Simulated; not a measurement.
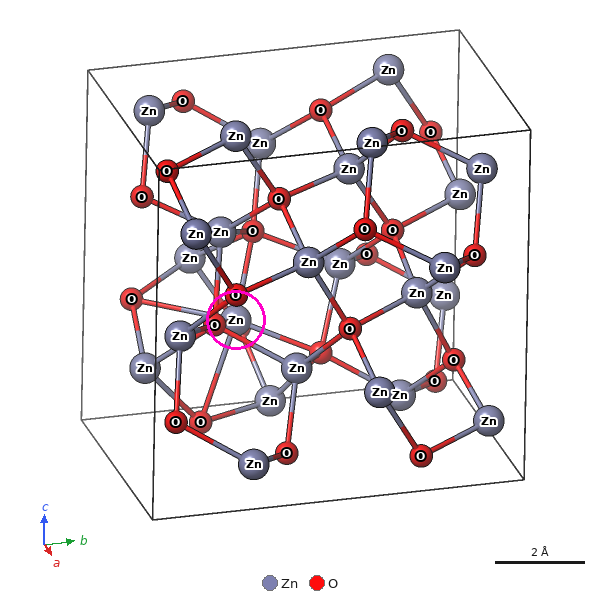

Ball-and-stick drawing of the structure, looking slightly off an axis. The supercell is drawn as a box. The host is ZnO, in a cell of 48 sites, and the cell is neutral. A ring marks the defect's site.

What defect is present?

An interstitial zinc atom. It is bonded to six O in a distorted octahedral arrangement at about 2.0 to 2.4 Å. Some metal-metal contacts may not be counted.

The atoms were relaxed in the host's cell with DFT PBE, scalar-relativistic, plane waves, PAW.

Time and hardware: the PBE relaxation behind this took 2.6 min of wall time on 4 threads of Arm Neoverse V1. Shared machine; development build.
